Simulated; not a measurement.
```
Al As Li
1.0
     0.00000    5.67580   -5.67580
     5.67580    5.67580    0.00000
     5.67580    0.00000   -5.67580
Al As Li
8 8 1
Direct
  0.49571 0.00479 0.49616
  0.49985 0.50066 0.50035
  0.00400 0.00478 0.49614
  0.00401 0.49647 0.49619
  0.49567 0.00478 0.00448
  0.49572 0.49644 0.00449
  0.99987 0.00054 0.00029
  0.00400 0.49642 0.00448
  0.12416 0.12490 0.12461
  0.12419 0.62758 0.12466
  0.62690 0.12492 0.12463
  0.62406 0.62484 0.12769
  0.12418 0.12494 0.62732
  0.12719 0.62485 0.62455
  0.62406 0.12800 0.62453
  0.62408 0.62487 0.62457
  0.74983 0.75069 0.75036
```

The program warned that a starting moment wasn't kept; spin-polarised, but the moments vanished.

Level of theory: DFT PBEsol, scalar-relativistic, plane waves, PAW.

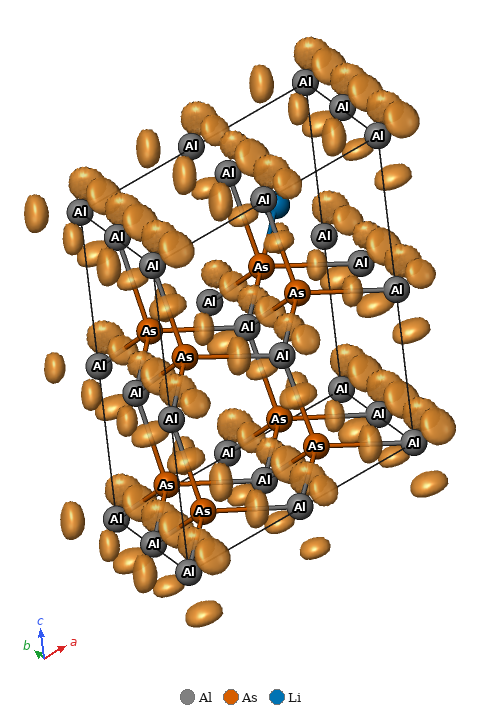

LiAl₈As₈ (cell with a defect). Isosurface of the ELF at 0.85 (orange), seen slightly off an axis. Core shells and regions of very low density are left out. Sticks mark near contacts.

**What do the ELF domains correspond to?**

The ELF exceeds this value in 32 regions between bonded Al–As atoms (shared pairs), counted in one cell of 17 atoms. Regions shared between cells count once.

Values along some short contacts:
Al–As (2.44 Å): the ELF peaks at about 0.90 between the atoms; a covalent bond. Li–As (2.47 Å): the ELF is about 0.60 at the midpoint.

Time and hardware: a run of the PBEsol relaxation behind this (17 atoms in its input) took 13 s of wall time on 4 threads of AMD EPYC 9R45 (Zen 5), with a peak memory of 1.3 GiB. The command was `dft run input.yaml --threads 4 --pin off --max-ram 8192MiB --backend cpu --events-out ev --progress --plain --runs-dir out`. The host was shared, and the program was a development build.
